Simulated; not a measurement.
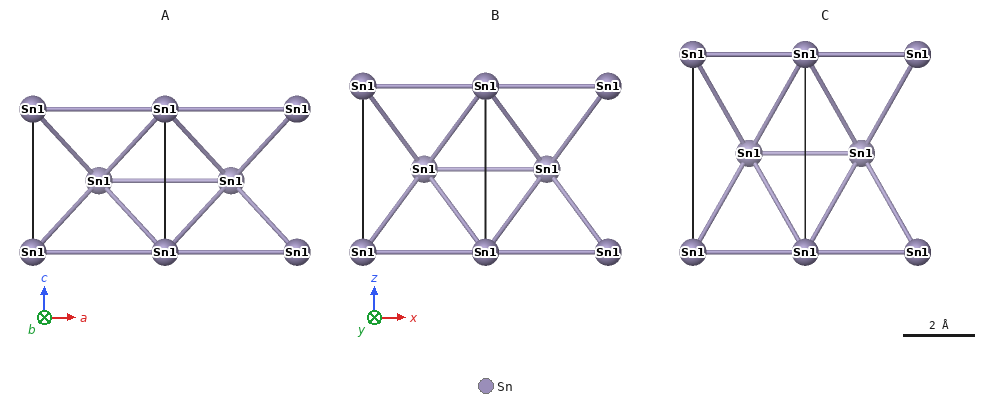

A crystal of Sn (Immm): the ratio of the cell's length along z to its lengths across, counted as 1 for the reference, is changed at fixed volume (a c/a path), with the atoms kept at their fractional coordinates. x, y and z are the Cartesian axes of the input. A ball-and-stick model of the conventional cell (2 times the calculation's cell), repeated 2 × 1 × 1 with one cell outlined, seen along the b axis. Lengths and directions refer to the drawn axes.

These are results of DFT r2SCAN, scalar-relativistic, plane waves, PAW, not measurements. Set-up: plane-wave cutoff 500 eV; k-point mesh 22 × 22 × 22; occupations gaussian; smearing width 0.15 eV; no spin polarisation. Energies (free energies at the smearing named) are counted from the cell as listed in its source, which wasn't relaxed.

Order these geometries by energy, lowest first.

Answer. Lowest first: B (the relative ratio 1.00, 0.00 meV/atom), A (the relative ratio 0.80, 5.48 meV/atom), C (the relative ratio 1.30, 7.27 meV/atom). Over the whole scan: the lowest computed point lies at the relative ratio 0.96 (−0.61 meV/atom). The unrelaxed reference is under a pressure of −2.2 GPa. The distortion keeps the space group Immm. At the relative ratio 1.30 the cell of the drawing goes a 3.453 → 3.164 Å, b 3.551 → 3.254 Å, c 4.677 → 5.571 Å.

Run times: 8 of the runs behind this (r2SCAN single point) took 42 to 65 s of wall time each (median 51 s), on one thread of Intel Xeon at 2.7 GHz. Launch command: `dft run input.yaml --threads 1 --pin off --max-ram 2560MiB --backend cpu --events-out ev --progress --plain --runs-dir out`. The hosts were shared, and the program was a development build.
